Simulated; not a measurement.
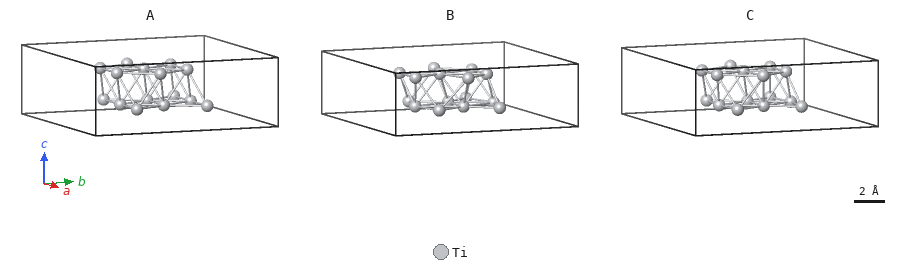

3 geometries from one relaxation of a wire of composition Ti, in shuffled order. Style: ball-and-stick. Shown: the cell of the calculation, with the vacuum cut short, slightly off an axis.

Case: wire along [0 0 1], 15 atoms a period.

Method: DFT PBE, scalar-relativistic, plane waves, PAW. Settings: plane-wave cutoff 420 eV; k-point mesh 1 × 1 × 12; occupations gaussian; smearing width 0.05 eV; no spin polarisation; cell relaxed at fixed a, b, alpha, beta, gamma; force threshold 0.02 eV/Å; at most 45 steps.

Put them in the order of the run, from the start to the converged end.

Answer. A, C, B. They are steps 0, 2, 10, at +2.757 eV per cell of the calculation, +0.675 eV per cell of the calculation relative to the last. The energy falls by 2.757 eV per cell of the calculation in 9 accepted moves (10 points after the start). Largest force component: 1.3 eV/Å at the start, 0.012 eV/Å at the end. The SCF was repeated once at an unchanged geometry on a basis and grid sized afresh for the cell, which shifted the energy by 4.2 meV per cell of the calculation at most. The largest moves relative to the structure's centre, 0.57 Å, are those of Ti atoms. Along the periodic axis the drawn cell goes c 4.650 → 4.224 Å (−9.2 %). Among the contacts that change: Ti–Ti 4.113 → 3.118 Å, Ti–Ti 2.939 → 3.543 Å, Ti–Ti 2.939 → 2.542 Å, Ti–Ti 2.939 → 3.242 Å. Among the angles between lasting bonds that change: Ti–Ti–Ti 145.7° → 125.6°, Ti–Ti–Ti 90.0° → 73.4°, Ti–Ti–Ti 61.4° → 77.6°.

Run time: the PBE cell relaxation behind this (15 atoms in its input) took 13 min of wall time on 4 threads of AMD EPYC 7571, with a peak memory of 2.6 GiB. Command: `dft run input.yaml --threads 4 --pin off --max-ram 11264MiB --backend cpu --events-out ev --progress --plain --runs-dir out`. The host was shared with other jobs. The program was a development build.
